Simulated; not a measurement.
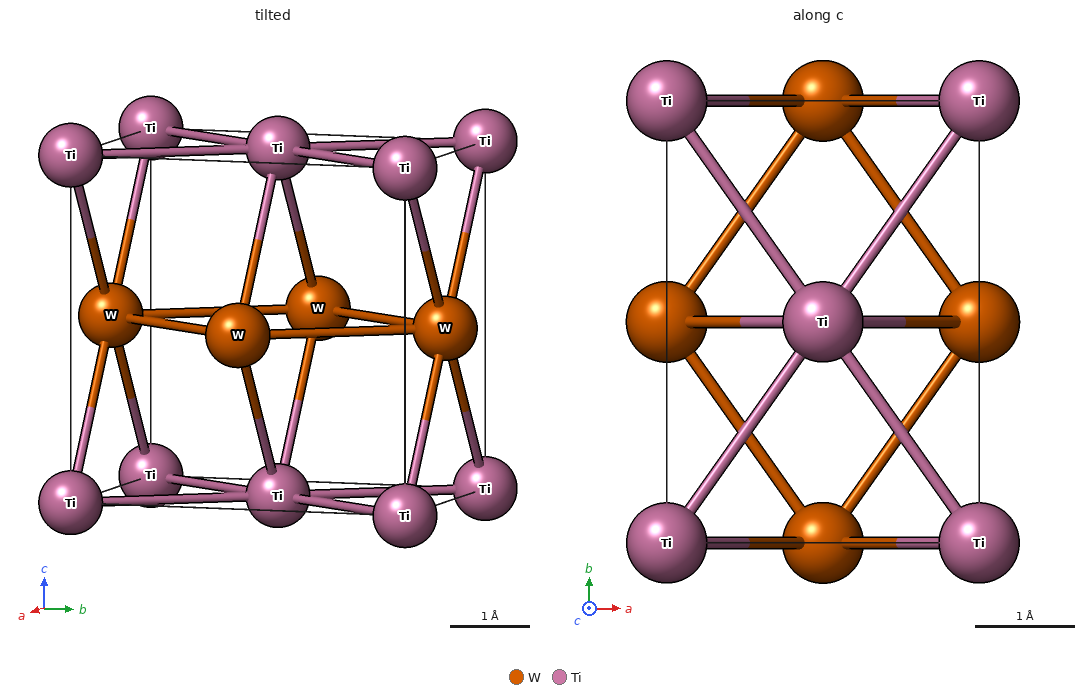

TiW, space group Cmmm (No. 65), a = 3.187 Å, b = 4.509 Å, c = 4.468 Å, α = 90.00°, β = 90.00°, γ = 90.00°. The figure gives a ball-and-stick picture of the atoms, viewed slightly off an axis and along the c axis. Atoms at the boundary of the conventional unit cell (the box) are drawn once for each face, edge or corner they touch. This one geometry was run with four functionals. The cell is a structure listed in the Materials Project. It needn't be the stable form of this composition.

Alike in all runs: unnamed code; potentials built-in PAW; cutoff 420 eV; k mesh 6 × 6 × 4 on the run's cell of 2 atoms; occupations fermi-dirac, width 0.05 eV; no spin polarisation; no spin-orbit coupling. All runs are metallic.

| level | pressure (GPa) |
| --- | --- |
| PBE0 | ? |
| PBEsol | -4.8 |
| LDA | -10.2 |
| HSE06 | -0.7 |

**What does PBE0 give?**

Pressure -0.9 GPa. That is between PBEsol and HSE06 in pressure.

**Order the levels by the equilibrium volume that these pressures point to, smallest first.**

LDA (-10.2 GPa), PBEsol (-4.8 GPa), PBE0 (-0.9 GPa), HSE06 (-0.7 GPa). A higher pressure at one volume points to a larger equilibrium volume, as long as the bulk moduli are alike; rows a few tenths of a GPa apart can't be told apart.

Notes on single rows: PBE0 and HSE06: the k mesh is coarse (spacing up to 0.40 Å⁻¹), so the values aren't converged, least of all with exact exchange; PBE0, PBEsol, LDA and HSE06: the k mesh is coarse (spacing up to 0.40 Å⁻¹), so the values aren't converged.

Caveat: rows whose functional differs from that of their potentials carry a shift in pressure and volume, which can reorder them; spin-orbit coupling is left out, which matters for W, if less for volumes and forces than for levels.

Timing: 4 timed runs behind this (inputs of 2 atoms) took 3.9 to 79 s of wall time each, on 2 threads of AMD EPYC (Zen 3). Launch command: `dft run input.yaml --threads 2 --pin off --max-ram 5632MiB --backend cpu --events-out ev --progress --plain --runs-dir out`. The hosts were shared with other jobs. The program was a development build.
